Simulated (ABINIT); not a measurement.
# Run report: HfB$_{2}$, optical-spectrum calculation (part 2 of 2)

HfB$_{2}$ (P6/mmm, 3 atoms in the cell); Kohn-Sham DFT of a periodic cell, LDA, PseudoDojo NC SR LDA v0.4.1 standard, no spin polarisation (ABINIT 10.8.3); cutoff 761.92 eV, 12×12×8 k-mesh, fermi-dirac of 0.05 eV. The structure derives from an entry of the Crystallography Open Database.

Geometry of the input (Å; fractional positions):
```
3.1400  0.0000  0.0000
-1.5700  2.7193  0.0000
0.0000  0.0000  3.4800
Hf 0.0000  0.0000  0.0000
B  0.6667  0.3333  0.5000
B  0.3333  0.6667  0.5000
```

Log, continued
```
--- !ResultsGS
iteration_state: {dtset: 1, }
comment   : Summary of ground state results
lattice_vectors:
- [  5.9337400,   0.0000000,   0.0000000, ]
- [ -2.9668700,   5.1387696,   0.0000000, ]
- [  0.0000000,   0.0000000,   6.5762469, ]
lattice_lengths: [   5.93374,    5.93374,    6.57625, ]
lattice_angles: [ 90.000,  90.000, 120.000, ] # degrees, (23, 13, 12)
lattice_volume:   2.0052373E+02
convergence: {deltae:  5.400E-13, res2:  4.481E-13, residm:  1.755E-03, diffor: null, }
etotal    :  -6.24832463E+01
entropy   :   0.00000000E+00
fermie    :   4.59029294E-01
cartesian_stress_tensor: # hartree/bohr^3
- [  4.13375689E-04,   0.00000000E+00,   0.00000000E+00, ]
- [  0.00000000E+00,   4.13375689E-04,   0.00000000E+00, ]
- [  0.00000000E+00,   0.00000000E+00,   4.37600410E-04, ]
pressure_GPa:  -1.2400E+01
xred      :
- [  0.0000E+00,   0.0000E+00,   0.0000E+00, Hf]
- [  6.6667E-01,   3.3333E-01,   5.0000E-01,  B]
- [  3.3333E-01,   6.6667E-01,   5.0000E-01,  B]
cartesian_forces: # hartree/bohr
- [  1.89077294E-30,   1.09163827E-30,  -0.00000000E+00, ]
- [ -3.78154588E-30,  -2.18327653E-30,  -0.00000000E+00, ]
- [  1.89077294E-30,   1.09163827E-30,  -0.00000000E+00, ]
force_length_stats: {min:   2.18327653E-30, max:   4.36655307E-30, mean:   2.91103538E-30, }
...

 Integrated electronic density in atomic spheres:
 ------------------------------------------------
 Atom  Sphere_radius  Integrated_density
    1        2.00000          8.53033793
    2        2.00000          2.72212863
    3        2.00000          2.72212863
================================================================================

 ----iterations are completed or convergence reached----

 Mean square residual over all n,k,spin=   60.343E-07; max=  17.547E-04
 reduced coordinates (array xred) for    3 atoms
       0.000000000000      0.000000000000      0.000000000000
       0.666666666667      0.333333333333      0.500000000000
       0.333333333333      0.666666666667      0.500000000000
 rms dE/dt=  1.1219E-29; max dE/dt=  3.3658E-29; dE/dt below (all hartree)
    1       0.000000000000      0.000000000000      0.000000000000
    2       0.000000000000      0.000000000000      0.000000000000
    3       0.000000000000      0.000000000000      0.000000000000

 cartesian coordinates (angstrom) at end:
    1      0.00000000000000     0.00000000000000     0.00000000000000
    2      1.57000000000000     0.90643992263333     1.74000000000000
    3      0.00000000000000     1.81287984526667     1.74000000000000

 cartesian forces (hartree/bohr) at end:
    1      0.00000000000000     0.00000000000000    -0.00000000000000
    2     -0.00000000000000    -0.00000000000000    -0.00000000000000
    3      0.00000000000000     0.00000000000000    -0.00000000000000
 frms,max,avg= 1.7826378E-30 3.7815459E-30   0.000E+00  0.000E+00  0.000E+00 h/b

 cartesian forces (eV/Angstrom) at end:
    1      0.00000000000000     0.00000000000000    -0.00000000000000
    2     -0.00000000000000    -0.00000000000000    -0.00000000000000
    3      0.00000000000000     0.00000000000000    -0.00000000000000
 frms,max,avg= 9.1666923E-29 1.9445491E-28   0.000E+00  0.000E+00  0.000E+00 e/A
 length scales=  1.889726125908  1.889726125908  1.889726125908 bohr
              =  1.000000000000  1.000000000000  1.000000000000 angstroms
 Fermi (or HOMO) energy (hartree) =   0.45903   Average Vxc (hartree)=  -0.48353
 Eigenvalues (hartree) for nkpt=  76  k points:
 kpt#   1, nband= 13, wtk=  0.00174, kpt=  0.0000  0.0000  0.0625 (reduced coord)
  -1.81391   -0.67064   -0.65190   -0.65190   -0.04394    0.31916    0.34862    0.34862
   0.37696    0.57908    0.57908    0.61737    0.61742
      occupation numbers for kpt#   1
   2.00000    2.00000    2.00000    2.00000    2.00000    2.00000    2.00000    2.00000
   2.00000    0.00000    0.00000    0.00000    0.00000
 prteigrs : prtvol=0 or 1, do not print more k-points.

--- !EnergyTerms
iteration_state     : {dtset: 1, }
comment             : Components of total free energy in Hartree
kinetic             :  1.87642707147788E+01
hartree             :  6.51490748658241E+00
xc                  : -1.67154384437802E+01
Ewald energy        : -4.88499196613021E+01
psp_core            :  2.54266206096069E+00
local_psp           : -2.73167232117459E+01
non_local_psp       :  2.57713484790173E+00
internal            : -6.24831062066046E+01
'-kT*entropy'       : -1.40102678416596E-04
total_energy        : -6.24832463092830E+01
total_energy_eV     : -1.70025574922467E+03
band_energy         : -5.15381883180194E+00
...

 Cartesian components of stress tensor (hartree/bohr^3)
  sigma(1 1)=  4.13375689E-04  sigma(3 2)=  0.00000000E+00
  sigma(2 2)=  4.13375689E-04  sigma(3 1)=  0.00000000E+00
  sigma(3 3)=  4.37600410E-04  sigma(2 1)=  0.00000000E+00

-Cartesian components of stress tensor (GPa)         [Pressure= -1.2400E+01 GPa]
- sigma(1 1)=  1.21619327E+01  sigma(3 2)=  0.00000000E+00
- sigma(2 2)=  1.21619327E+01  sigma(3 1)=  0.00000000E+00
- sigma(3 3)=  1.28746486E+01  sigma(2 1)=  0.00000000E+00

================================================================================
== DATASET  2 ==================================================================

--- !DatasetInfo
iteration_state: {dtset: 2, }
dimensions: {natom: 3, nkpt: 76, mband: 19, nsppol: 1, nspinor: 1, nspden: 1, mpw: 1433, }
cutoff_energies: {ecut:  28.0, pawecutdg:  -1.0, }
electrons: {nelect:   1.80000000E+01, charge:   0.00000000E+00, occopt:   3.00000000E+00, tsmear:   1.83746611E-03, }
meta: {optdriver: 0, ionmov: 0, optcell: 0, iscf: -3, paral_kgb: 0, }
...

 mkfilename : getden/=0, take file _DEN from output of DATASET   1.

 Exchange-correlation functional for the present dataset will be:
  LDA: Perdew-Wang 92 LSD fit to Ceperley-Alder data - ixc=7
  J.P.Perdew and Y.Wang, PRB 45, 13244 (1992)

 Real(R)+Recip(G) space primitive vectors, cartesian coordinates (Bohr,Bohr^-1):
 R(1)=  5.9337400  0.0000000  0.0000000  G(1)=  0.1685278  0.0972996  0.0000000
 R(2)= -2.9668700  5.1387696  0.0000000  G(2)=  0.0000000  0.1945991  0.0000000
 R(3)=  0.0000000  0.0000000  6.5762469  G(3)=  0.0000000  0.0000000  0.1520624
 Unit cell volume ucvol=  2.0052373E+02 bohr^3
 Angles (23,13,12)=  9.00000000E+01  9.00000000E+01  1.20000000E+02 degrees

 getcut: wavevector=  0.0000  0.0000  0.0000  ngfft=  30  30  32
         ecut(hartree)=     28.000   => boxcut(ratio)=   2.04281
--------------------------------------------------------------------------------

================================================================================

--- !BeginCycle
iteration_state: {dtset: 2, }
solver: {iscf: -3, nstep: 120, nline: 4, wfoptalg: 0, }
tolerances: {tolwfr: 1.00E-12, }
...

     iter   Etot(hartree)      deltaE(h)  residm     vres2
 Non-SCF case, kpt    1 (  0.00000  0.00000  0.06250), residuals and eigenvalues=
  2.73E-13  4.16E-13  7.99E-13  2.67E-13  1.69E-13  7.93E-13  5.77E-13  4.71E-13
  4.54E-13  4.47E-13  5.20E-13  2.51E-13  2.84E-13  9.12E-13  3.91E-13  3.68E-13
  5.29E-13  6.27E-12  1.84E-07
 -1.8139E+00 -6.7064E-01 -6.5190E-01 -6.5190E-01 -4.3937E-02  3.1916E-01
  3.4862E-01  3.4862E-01  3.7696E-01  5.7908E-01  5.7908E-01  6.1737E-01
  6.1737E-01  6.4384E-01  6.6225E-01  6.6225E-01  7.3629E-01  7.7455E-01
  1.0623E+00
 prteigrs : prtvol=0 or 1, do not print more k-points.

--- !ResultsGS
iteration_state: {dtset: 2, }
comment   : Summary of ground state results
lattice_vectors:
- [  5.9337400,   0.0000000,   0.0000000, ]
- [ -2.9668700,   5.1387696,   0.0000000, ]
- [  0.0000000,   0.0000000,   6.5762469, ]
lattice_lengths: [   5.93374,    5.93374,    6.57625, ]
lattice_angles: [ 90.000,  90.000, 120.000, ] # degrees, (23, 13, 12)
lattice_volume:   2.0052373E+02
convergence: {deltae:  0.000E+00, res2:  0.000E+00, residm:  9.995E-13, diffor:  0.000E+00, }
etotal    :  -6.24832463E+01
entropy   :   0.00000000E+00
fermie    :   4.59029294E-01
cartesian_stress_tensor: null
pressure_GPa: null
xred      :
- [  0.0000E+00,   0.0000E+00,   0.0000E+00, Hf]
- [  6.6667E-01,   3.3333E-01,   5.0000E-01,  B]
- [  3.3333E-01,   6.6667E-01,   5.0000E-01,  B]
cartesian_forces: null
force_length_stats: {min: null, max: null, mean: null, }
...

 Integrated electronic density in atomic spheres:
 ------------------------------------------------
 Atom  Sphere_radius  Integrated_density
    1        2.00000          8.53033789
    2        2.00000          2.72212865
    3        2.00000          2.72212865
================================================================================

 ----iterations are completed or convergence reached----

 Mean square residual over all n,k,spin=   49.480E-14; max=  99.951E-14
 reduced coordinates (array xred) for    3 atoms
       0.000000000000      0.000000000000      0.000000000000
       0.666666666667      0.333333333333      0.500000000000
       0.333333333333      0.666666666667      0.500000000000

 cartesian coordinates (angstrom) at end:
    1      0.00000000000000     0.00000000000000     0.00000000000000
    2      1.57000000000000     0.90643992263333     1.74000000000000
    3      0.00000000000000     1.81287984526667     1.74000000000000
 length scales=  1.889726125908  1.889726125908  1.889726125908 bohr
              =  1.000000000000  1.000000000000  1.000000000000 angstroms
 Eigenvalues (hartree) for nkpt=  76  k points:
 kpt#   1, nband= 19, wtk=  0.00174, kpt=  0.0000  0.0000  0.0625 (reduced coord)
  -1.81391   -0.67064   -0.65190   -0.65190   -0.04394    0.31916    0.34862    0.34862
   0.37696    0.57908    0.57908    0.61737    0.61737    0.64384    0.66225    0.66225
   0.73629    0.77455    1.06235
      occupation numbers for kpt#   1
   2.00000    2.00000    2.00000    2.00000    2.00000    2.00000    2.00000    2.00000
   2.00000    0.00000    0.00000    0.00000    0.00000    0.00000    0.00000    0.00000
   0.00000    0.00000    0.00000
 prteigrs : prtvol=0 or 1, do not print more k-points.

--- !EnergyTerms
iteration_state     : {dtset: 2, }
comment             : Components of total free energy in Hartree
kinetic             :  1.87642706273609E+01
hartree             :  6.51490748658241E+00
xc                  : -1.67154384437802E+01
Ewald energy        : -4.88499196613021E+01
psp_core            :  2.54266206096069E+00
local_psp           : -2.73167232117459E+01
non_local_psp       :  2.57713490211538E+00
internal            : -6.24831062398089E+01
'-kT*entropy'       : -1.40102678395956E-04
total_energy        : -6.24832463424873E+01
...

--- !EnergyTermsDC
iteration_state     : {dtset: 2, }
comment             : '"Double-counting" decomposition of free energy'
band_energy         : -5.15381878849215E+00
Ewald energy        : -4.88499196613021E+01
psp_core            :  2.54266206096069E+00
xc_dc               : -1.10220298177700E+01
internal            : -6.24831062066036E+01
'-kT*entropy'       : -1.40102678395956E-04
total_energy_dc     : -6.24832463092820E+01
...

================================================================================
== DATASET  3 ==================================================================

--- !DatasetInfo
iteration_state: {dtset: 3, }
dimensions: {natom: 3, nkpt: 76, mband: 15, nsppol: 1, nspinor: 1, nspden: 1, mpw: 1433, }
cutoff_energies: {ecut:  28.0, pawecutdg:  -1.0, }
electrons: {nelect:   1.80000000E+01, charge:   0.00000000E+00, occopt:   3.00000000E+00, tsmear:   1.83746611E-03, }
meta: {optdriver: 8, wfk_task: 7, }
...

 mkfilename : getwfk/=0, take file _WFK from output of DATASET   2.

 Exchange-correlation functional for the present dataset will be:
  LDA: Perdew-Wang 92 LSD fit to Ceperley-Alder data - ixc=7
  J.P.Perdew and Y.Wang, PRB 45, 13244 (1992)

--------------------------------------------------------------------------------

 Computation of velocity matrix elements (DDK)

 Parameters extracted from the Abinit header:
    ecut:     28.0
    nkpt:    1152
    mband:   19
    nsppol:  1
    nspinor: 1
    useylm:  0
    inclvkb: 2
    bmin: 1, bmax: 19
    Computing diagonal and off-diagonal matrix elements
    Between band index bmin: 1, bmax: 19

== END DATASET(S) ==============================================================
================================================================================

 -outvars: echo values of variables after computation  --------
            acell      1.8897261259E+00  1.8897261259E+00  1.8897261259E+00 Bohr
           etotal1    -6.2483246309E+01
           etotal2    -6.2483246309E+01
           etotal3     0.0000000000E+00
            fcart1     1.8907729408E-30  1.0916382663E-30 -0.0000000000E+00
                      -3.7815458816E-30 -2.1832765327E-30 -0.0000000000E+00
                       1.8907729408E-30  1.0916382663E-30 -0.0000000000E+00
            fcart3     0.0000000000E+00  0.0000000000E+00  0.0000000000E+00
                       0.0000000000E+00  0.0000000000E+00  0.0000000000E+00
                       0.0000000000E+00  0.0000000000E+00  0.0000000000E+00
            rprim      3.1400000000E+00  0.0000000000E+00  0.0000000000E+00
                      -1.5700000000E+00  2.7193197679E+00  0.0000000000E+00
                       0.0000000000E+00  0.0000000000E+00  3.4800000000E+00
           strten1     4.1337568928E-04  4.1337568912E-04  4.3760040987E-04
                       0.0000000000E+00  0.0000000000E+00  0.0000000000E+00
           strten3     0.0000000000E+00  0.0000000000E+00  0.0000000000E+00
                       0.0000000000E+00  0.0000000000E+00  0.0000000000E+00
           xangst      0.0000000000E+00  0.0000000000E+00  0.0000000000E+00
                       1.5700000000E+00  9.0643992263E-01  1.7400000000E+00
                       2.0232291478E-17  1.8128798453E+00  1.7400000000E+00
             xred      0.0000000000E+00  0.0000000000E+00  0.0000000000E+00
                       6.6666666667E-01  3.3333333333E-01  5.0000000000E-01
                       3.3333333333E-01  6.6666666667E-01  5.0000000000E-01
 Calculation completed.
```

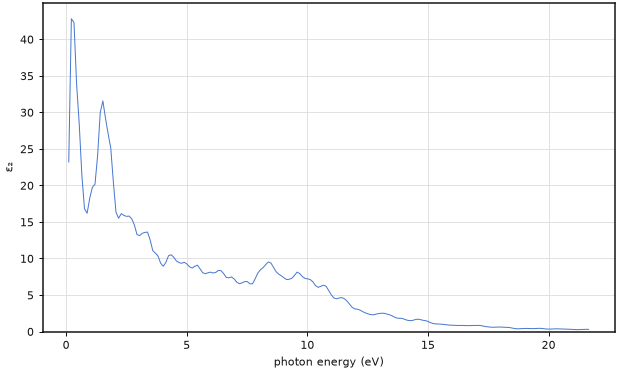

Imaginary part of the dielectric function (first component that the program prints). The highest peak, 42.8, lies at 0.22 eV.

Summary

| quantity | value |
| --- | --- |
| outcome | converged |
| space group (tolerance 0.01 Å) | P6/mmm (191) |
| electrons treated | 18 |
| free energy | −1700.2557 eV |
| Fermi energy | 12.491 eV |
| pressure | −12.40 GPa |
| largest force (length of the vector) | under 0.001 eV/Å |
| hardware | 1 thread of Arm Neoverse V2, 24 GiB of memory available, shared host |

Notes

Points of doubt noted for this run: cutoff too low for stress; no intraband term. Spin–orbit coupling is left out, which matters for Hf. The cell is under a tension of 12.4 GPa at this level, so it is not at its volume of zero pressure.
